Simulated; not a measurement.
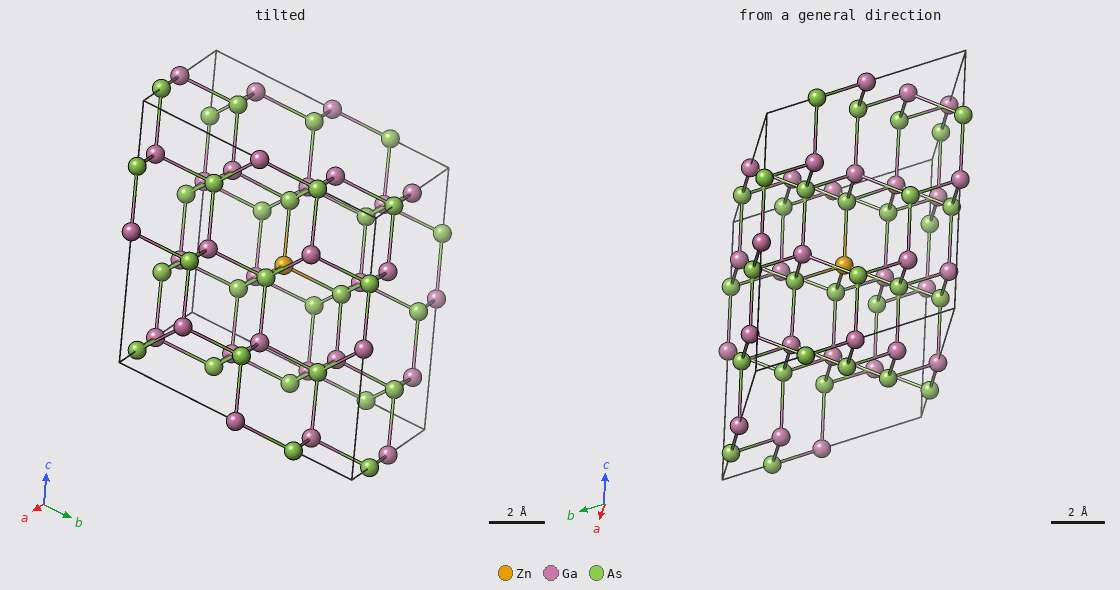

The crystal in a ball-and-stick representation, seen slightly off an axis and from a general direction. One supercell is framed, with atoms on its boundary repeated. The host is GaAs, in a cell of 32 sites, and the cell is neutral.

Where does the cell differ from the host, and how?

Answer. Zinc on a gallium site (a substitutional impurity). It is bonded to four As in a tetrahedral arrangement at about 2.4 Å.

Computational set-up: DFT PBEsol, scalar-relativistic, plane waves, PAW, a basis cut at 420 eV, a 3×3×3 grid in reciprocal space, Gaussian smearing of 0.02 eV, collinear spins.

Does the defect carry a magnetic moment?

Answer. No net moment in this solution.

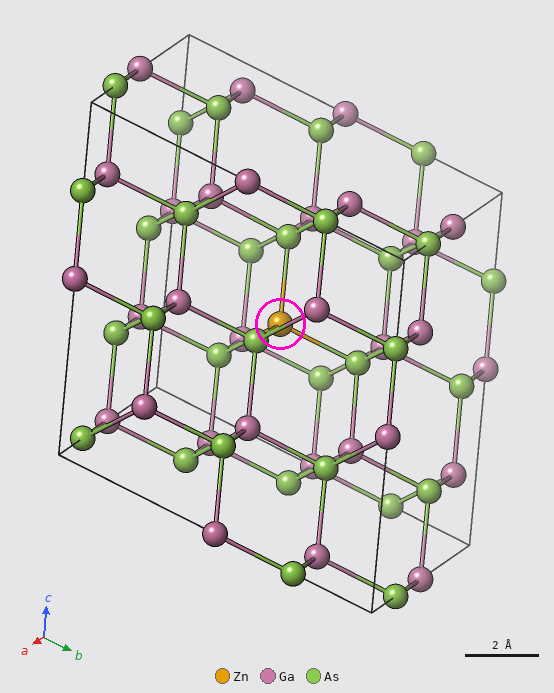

The same cell with a ring at the defect's site.

The atoms were relaxed in the host's cell with DFT PBEsol, scalar-relativistic, plane waves, PAW.

Run time: the PBEsol relaxation behind this (32 atoms in its input) took 22 min of wall time on 4 threads of Intel Xeon at 2.7 GHz, with a peak memory of 6.1 GiB. The machine was shared, so the time is rough. The program was a development build.
